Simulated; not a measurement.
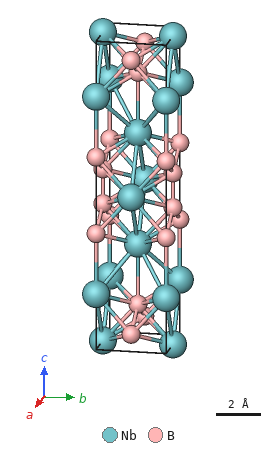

Solid Nb$_{3}$B$_{4}$ (built on the database_71 type) (coarse preliminary run), before the relaxation. Style: ball-and-stick. Shown: the conventional cell (2 times the calculation's cell), slightly off an axis. Lengths and directions refer to the drawn axes.

Case: structure reported for this formula (Immm, No. 71).

These are results of DFT PBE, scalar-relativistic, plane waves, PAW, not measurements.

Input
```yaml
crystal:
  lattice:
    - [-1.5685, 1.6525, 7.41]
    - [1.5685, -1.6525, 7.41]
    - [1.5685, 1.6525, -7.41]
  atoms:
    - { symbol: Nb, position: [0.82, 0.82, 0.0] }
    - { symbol: Nb, position: [0.18, 0.18, 0.0] }
    - { symbol: Nb, position: [0.0, 0.5, 0.5] }
    - { symbol: B, position: [0.556, 0.056, 0.5] }
    - { symbol: B, position: [0.444, 0.944, 0.5] }
    - { symbol: B, position: [0.624, 0.624, 0.0] }
    - { symbol: B, position: [0.376, 0.376, 0.0] }
basis:
  ecutwfc: 420
kpoints:
  mp_grid: { grid: [8, 8, 8] }
hamiltonian:
  xc: pbe
scf:
  occupations: { method: gaussian, width: 0.1 }
  lower_state_search: "off"
output:
  forces: true
  stress: true
  eigenvalues: true
relax:
  adjacent_minimum: "off"
  f_tol: 0.04
  max_steps: 70
  cell: { stress_tol: 0.4 }
```

Command:
```bash
dft run input.yaml --threads 1 --pin off --max-ram 2560MiB --backend cpu --events-out ev --progress --plain --runs-dir out
```

### What does the optimiser find from here?

After 4 accepted moves (5 points after the start) the energy has fallen by 0.585 eV per cell of the calculation. The largest force component goes from 2.7 to 0.013 eV/Å. Pressure: −7.15 GPa at the start and −0.04 GPa at the end. The SCF was repeated once at an unchanged geometry on a basis and grid sized afresh for the cell, which shifted the energy by 2.1 meV per cell of the calculation at most. The largest moves relative to the cell, 0.12 Å, are those of B6 and B7. B6 goes along +c. By element the largest moves are B 0.12 Å, Nb 0.07 Å. Cell: a 3.137 → 3.150 Å (+0.4 %), b 3.305 → 3.311 Å (+0.2 %), c 14.820 → 14.117 Å (−4.7 %). Volume −4.2 %. Among the contacts that change: Nb1–B6 2.905 → 2.578 Å, B4–B5 1.660 → 1.812 Å, Nb1–Nb2 3.082 → 2.931 Å, Nb1–B5 2.471 → 2.377 Å. The space group stays Immm (No. 71). The run took 87 s on 1 thread of Arm Neoverse V1, with other jobs on the host, peak memory 0.46 GiB.

After the run, drawn alike:

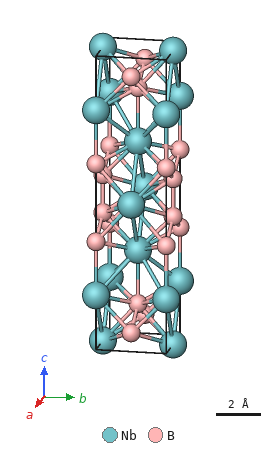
